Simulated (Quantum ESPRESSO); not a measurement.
# Pr: 7 runs along one coordinate

System: Pr (Im-3m, 1 atom in the cell).
Method: Kohn-Sham DFT of a periodic cell, LDA, SSSP 1.3 efficiency PBE, spin-polarised (Quantum ESPRESSO 7.5).

The 7 runs differ only in the geometry, by an even scaling of the cell at fixed fractional positions. The structure derives from a Materials Project entry.

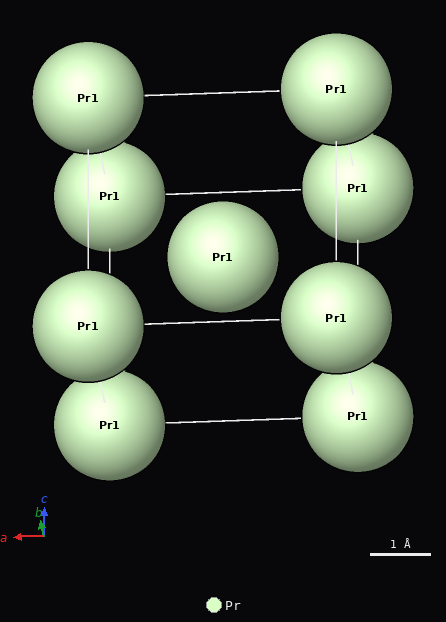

Figure 1. The structure of run 4 (spheres-only view of the cell 2 times as large as that of the calculation, set on its symmetry axes, seen at an oblique angle; atoms are numbered from 1 in the order of the input).

### Input of run 4
```
&CONTROL
  calculation = 'scf'
  prefix = 'pwscf'
  outdir = './tmp'
  pseudo_dir = './pseudo'
  tprnfor = .true.
  tstress = .true.
  disk_io = 'low'
/
&SYSTEM
  ibrav = 0
  A = 3.63275513
  nat = 1
  ntyp = 1
  ecutwfc = 55
  ecutrho = 440
  nbnd = 15
  input_dft = 'pz'
  occupations = 'smearing'
  smearing = 'fd'
  degauss = 0.00367493
  nspin = 2
  starting_magnetization(1) = 0.1538
/
&ELECTRONS
  conv_thr = 2d-10
  electron_maxstep = 120
  mixing_beta = 0.3
/
ATOMIC_SPECIES
Pr   140.9077 Pr.paw.z_13.atompaw.wentzcovitch.v1.2.upf
CELL_PARAMETERS alat
  -0.5773502698    0.5773502698    0.5773502698
   0.5773502698   -0.5773502698    0.5773502698
   0.5773502698    0.5773502698   -0.5773502698
ATOMIC_POSITIONS alat
Pr     0.0000000000    0.0000000000    0.0000000000
K_POINTS automatic
9 9 9 0 0 0
```

### File pp_density.in of run 4
```
&INPUTPP
  prefix = 'pwscf'
  outdir = './tmp'
  filplot = 'density.dat'
  plot_num = 0
/
&PLOT
  nfile = 1
  filepp(1) = 'density.dat'
  iflag = 3
  output_format = 6
  fileout = 'density.cube'
/
```

### File pp_potential.in of run 4
```
&INPUTPP
  prefix = 'pwscf'
  outdir = './tmp'
  filplot = 'potential.dat'
  plot_num = 11
/
&PLOT
  nfile = 1
  filepp(1) = 'potential.dat'
  iflag = 3
  output_format = 6
  fileout = 'potential.cube'
/
```

### File pp_spin.in of run 4
```
&INPUTPP
  prefix = 'pwscf'
  outdir = './tmp'
  filplot = 'spin.dat'
  plot_num = 6
/
&PLOT
  nfile = 1
  filepp(1) = 'spin.dat'
  iflag = 3
  output_format = 6
  fileout = 'spin.cube'
/
```

### File bands.in of run 4
```
&CONTROL
  calculation = 'bands'
  prefix = 'pwscf'
  outdir = './tmp'
  pseudo_dir = './pseudo'
  disk_io = 'low'
  verbosity = 'high'
/
&SYSTEM
  ibrav = 0
  A = 3.63275513
  nat = 1
  ntyp = 1
  ecutwfc = 55
  ecutrho = 440
  nbnd = 15
  input_dft = 'pz'
  occupations = 'smearing'
  smearing = 'fd'
  degauss = 0.00367493
  nspin = 2
  starting_magnetization(1) = 0.1538
/
&ELECTRONS
  conv_thr = 1d-08
  electron_maxstep = 120
  mixing_beta = 0.3
  diago_full_acc = .true.
/
ATOMIC_SPECIES
Pr   140.9077 Pr.paw.z_13.atompaw.wentzcovitch.v1.2.upf
CELL_PARAMETERS alat
  -0.5773502698    0.5773502698    0.5773502698
   0.5773502698   -0.5773502698    0.5773502698
   0.5773502698    0.5773502698   -0.5773502698
ATOMIC_POSITIONS alat
Pr     0.0000000000    0.0000000000    0.0000000000
K_POINTS crystal
60
 0.0000000000  0.0000000000  0.0000000000 1
 0.0416666667 -0.0416666667  0.0416666667 1
 0.0833333333 -0.0833333333  0.0833333333 1
 0.1250000000 -0.1250000000  0.1250000000 1
 0.1666666667 -0.1666666667  0.1666666667 1
 0.2083333333 -0.2083333333  0.2083333333 1
 0.2500000000 -0.2500000000  0.2500000000 1
 0.2916666667 -0.2916666667  0.2916666667 1
 0.3333333333 -0.3333333333  0.3333333333 1
 0.3750000000 -0.3750000000  0.3750000000 1
 0.4166666667 -0.4166666667  0.4166666667 1
 0.4583333333 -0.4583333333  0.4583333333 1
 0.5000000000 -0.5000000000  0.5000000000 1
 0.4375000000 -0.4375000000  0.5000000000 1
 0.3750000000 -0.3750000000  0.5000000000 1
 0.3125000000 -0.3125000000  0.5000000000 1
 0.2500000000 -0.2500000000  0.5000000000 1
 0.1875000000 -0.1875000000  0.5000000000 1
 0.1250000000 -0.1250000000  0.5000000000 1
 0.0625000000 -0.0625000000  0.5000000000 1
 0.0000000000  0.0000000000  0.5000000000 1
 0.0000000000  0.0000000000  0.4444444444 1
 0.0000000000  0.0000000000  0.3888888889 1
 0.0000000000  0.0000000000  0.3333333333 1
 0.0000000000  0.0000000000  0.2777777778 1
 0.0000000000  0.0000000000  0.2222222222 1
 0.0000000000  0.0000000000  0.1666666667 1
 0.0000000000  0.0000000000  0.1111111111 1
 0.0000000000  0.0000000000  0.0555555556 1
 0.0000000000  0.0000000000  0.0000000000 1
 0.0227272727  0.0227272727  0.0227272727 1
 0.0454545455  0.0454545455  0.0454545455 1
 0.0681818182  0.0681818182  0.0681818182 1
 0.0909090909  0.0909090909  0.0909090909 1
 0.1136363636  0.1136363636  0.1136363636 1
 0.1363636364  0.1363636364  0.1363636364 1
 0.1590909091  0.1590909091  0.1590909091 1
 0.1818181818  0.1818181818  0.1818181818 1
 0.2045454545  0.2045454545  0.2045454545 1
 0.2272727273  0.2272727273  0.2272727273 1
 0.2500000000  0.2500000000  0.2500000000 1
 0.2708333333  0.1875000000  0.2708333333 1
 0.2916666667  0.1250000000  0.2916666667 1
 0.3125000000  0.0625000000  0.3125000000 1
 0.3333333333  0.0000000000  0.3333333333 1
 0.3541666667 -0.0625000000  0.3541666667 1
 0.3750000000 -0.1250000000  0.3750000000 1
 0.3958333333 -0.1875000000  0.3958333333 1
 0.4166666667 -0.2500000000  0.4166666667 1
 0.4375000000 -0.3125000000  0.4375000000 1
 0.4583333333 -0.3750000000  0.4583333333 1
 0.4791666667 -0.4375000000  0.4791666667 1
 0.5000000000 -0.5000000000  0.5000000000 1
 0.2500000000  0.2500000000  0.2500000000 1
 0.2083333333  0.2083333333  0.2916666667 1
 0.1666666667  0.1666666667  0.3333333333 1
 0.1250000000  0.1250000000  0.3750000000 1
 0.0833333333  0.0833333333  0.4166666667 1
 0.0416666667  0.0416666667  0.4583333333 1
 0.0000000000  0.0000000000  0.5000000000 1
```

Command:
```bash
OMP_NUM_THREADS=1 pw.x -in pw.in > pw.out
OMP_NUM_THREADS=1 pp.x -in pp_density.in > pp_density.out
OMP_NUM_THREADS=1 pp.x -in pp_potential.in > pp_potential.out
OMP_NUM_THREADS=1 pp.x -in pp_spin.in > pp_spin.out
OMP_NUM_THREADS=1 pw.x -in bands.in > bands.out
```

Lattice vectors (Å) and fractional positions of run 4:
```
  -2.097372    2.097372    2.097372
   2.097372   -2.097372    2.097372
   2.097372    2.097372   -2.097372
Pr  0.000000  0.000000  0.000000
```

Run 5 has the same physical settings and fractional positions; its lattice vectors (Å) are:
```
  -2.111262    2.111262    2.111262
   2.111262   -2.111262    2.111262
   2.111262    2.111262   -2.111262
```

### Results, with one run withheld

```tsv
run	volume per atom (Å³)	free energy per atom, from the lowest run given (meV)	pressure (GPa)
1	34.691	0.00	−7.09
2	35.429	32.90	−7.24
3	36.167	66.48	−7.35
4	36.905	100.43	−7.46
5	37.643	?	?
6	38.381	169.69	−7.62
7	39.119	204.84	−7.68
```

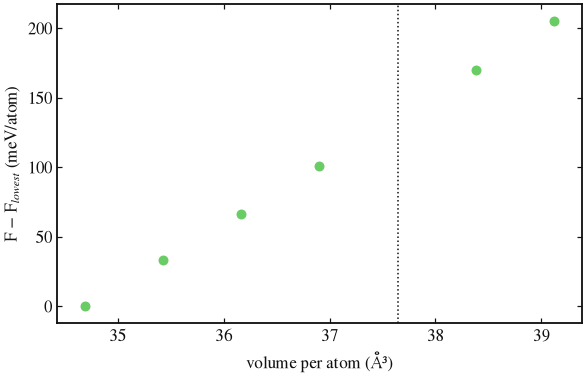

Figure 2. Free energy per atom of the runs given; the dotted line marks run 5.

Fit the runs given and predict run 5.

A cubic polynomial in V^(−2/3) (the Birch–Murnaghan form), fitted to the 6 runs given, misses them by at most 0.04 meV per atom. With x = V^(−2/3) − 0.09051 Å⁻², it reads F = 92.081 − 28140 x + 5.4135e+05 x² − 3.6168e+06 x³ (meV per atom). At run 5 it gives 134.88 meV per atom, and the run itself gives 134.88. The slope of the fit gives a pressure −dF/dV of −7.52 GPa there, and the run prints −7.53 GPa. The fit has no minimum inside this range.

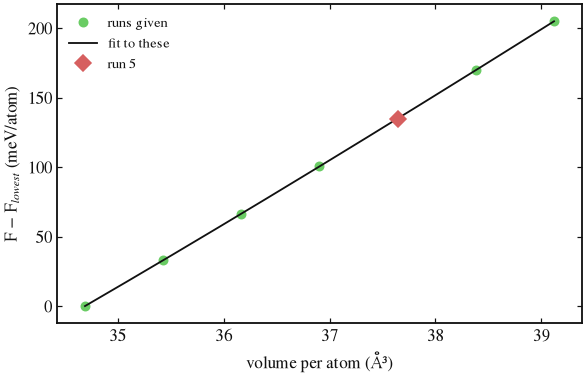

Figure 3. The fit and the withheld run.

### Some lines of the output (run 5)
```
[...]
     total energy              =    -494.96446617 Ry
     total energy              =    -494.96448906 Ry
     total energy              =    -494.96447854 Ry
     total energy              =    -494.96449899 Ry
     total energy              =    -494.96449712 Ry
     total energy              =    -494.96449955 Ry
     total energy              =    -494.96449969 Ry
     total energy              =    -494.96449983 Ry
     total energy              =    -494.96449984 Ry
     the Fermi energy is    10.2988 ev
!    total energy              =    -494.96449984 Ry
     The total energy is F=E-TS. E is the sum of the following terms:
     Computing stress (Cartesian axis) and pressure
          total   stress  (Ry/bohr**3)                   (kbar)     P=      -75.31
```

Notes: Also noted for this run: potentials made for another functional. Points of doubt noted for this run: potentials made for another functional.

Wall-clock times: LDA single point (6 runs), 46 to 74 s each; LDA band structure, 2.2 min. They ran on one thread of Arm Neoverse V2. The times give a sense of scale, and aren't a controlled comparison. The hosts were shared with other jobs, which can slow a run.
